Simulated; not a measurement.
# FeGe: what the fields show

Input file:

```
crystal:
  lattice:
    - [4.689, 0.0, 0.0]
    - [0.0, 4.689, 0.0]
    - [0.0, 0.0, 4.689]
  atoms:
    - { symbol: Ge, position: [0.158, 0.342, 0.658] }
    - { symbol: Ge, position: [0.342, 0.658, 0.158] }
    - { symbol: Ge, position: [0.658, 0.158, 0.342] }
    - { symbol: Ge, position: [0.842, 0.842, 0.842] }
    - { symbol: Fe, position: [0.865, 0.635, 0.365], spin: 4.5 }
    - { symbol: Fe, position: [0.635, 0.365, 0.865], spin: 4.5 }
    - { symbol: Fe, position: [0.365, 0.865, 0.635], spin: 4.5 }
    - { symbol: Fe, position: [0.135, 0.135, 0.135], spin: 4.5 }
hamiltonian:
  xc: pbesol
  pseudopotentials: { kind: paw }
magnetization:
  spin_polarized: true
  initial_magnetization: 18.0
  spin_locking: { lock_magnetization: hard }
kpoints:
  mp_grid: { grid: [5, 5, 5] }
scf:
  occupations: { method: fermi_dirac, width: 0.05 }
  lower_state_search: "off"
output:
  forces: true
  stress: true
  eigenvalues: true
  write_density: true
  write_potential: true
  elf: true
  volumetric_format: npy
```

Command:

```sh
dft run input.yaml --threads 4 --pin off --max-ram 11264MiB --backend cpu --events-out ev --progress --plain --runs-dir out
```

Below, planes, directions and counts refer to the conventional cell (a = 4.69 Å, b = 4.69 Å, c = 4.69 Å, α = 90.00°, β = 90.00°, γ = 90.00°).

Space group P2₁3; not relaxed (largest force 1.6 eV/Å); computed pressure about 44 GPa in this cell; spin-polarised.

Method: Kohn-Sham DFT of a periodic cell, PBEsol, built-in PAW.

Core electrons are frozen (PAW), and the valence fields are smoothed inside the atomic spheres.

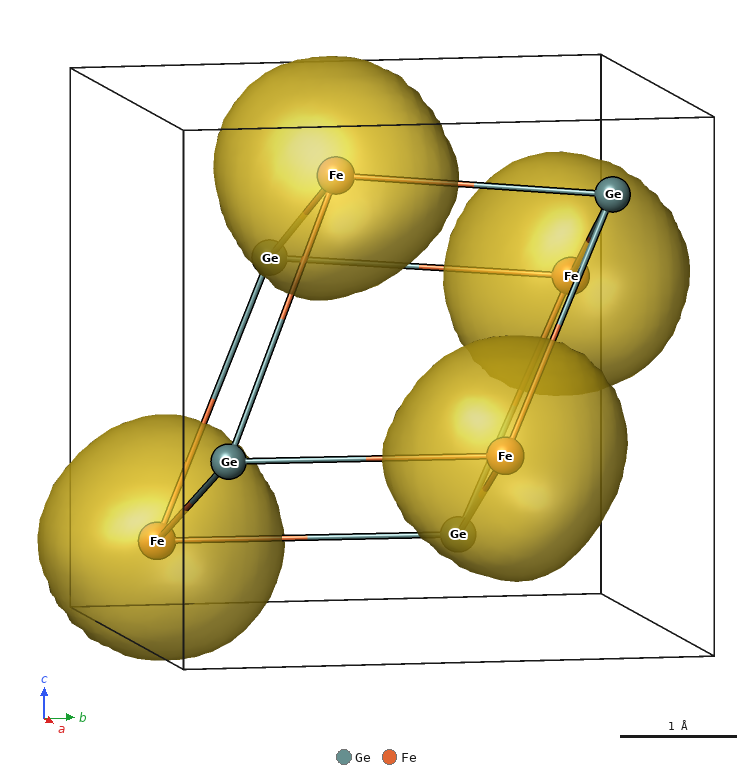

Figure 1. Isosurface of the magnetisation density (up minus down) at +0.1 e/Å³ (yellow), seen slightly off an axis. Sticks mark near contacts.

### Which atoms carry the moments, and with what signs?

The largest spin moments sit on Fe: +3.5 μB (×4) in one cell of 8 atoms, with smaller moments on other sites: Ge (up to +0.36 μB): parallel main moments (a ferromagnetic arrangement) in this solution. The cell of the calculation (8 atoms) carries 18.0 μB of net spin moment.

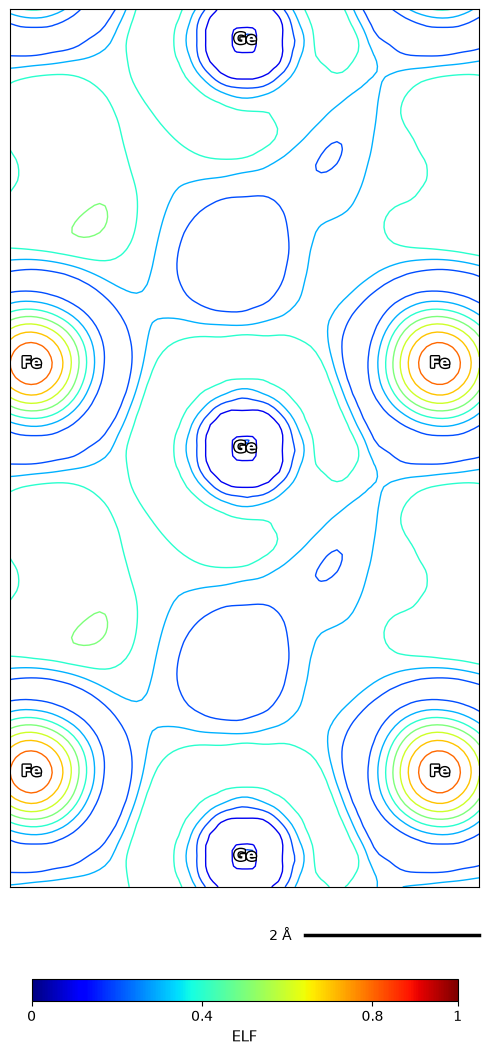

Figure 2. ELF on the (010) plane of the conventional cell.

### Interpret the plot.

- The section cuts through Ge and Fe sites.
- Atoms just off the plane (Ge, 0.9 Å away) can leave unmarked features too.
- Fe–Ge (2.44 Å): the ELF is about 0.35 at the midpoint.
- Fe–Ge (2.64 Å): the ELF is about 0.40 at the midpoint.
- The features right at Fe lie inside the PAW spheres, where the map follows smoothed inner orbitals and isn't to be read closely.

### Does the calculation give a band gap?

It is gapless in this calculation (a metal or semimetal).

Run time: the PBEsol single point behind this (8 atoms in its input) took 8.7 s (wall time) on 4 threads of Arm Neoverse V2, with a peak memory of 0.54 GiB. The host was shared, so the time is rough. The program was a development build.
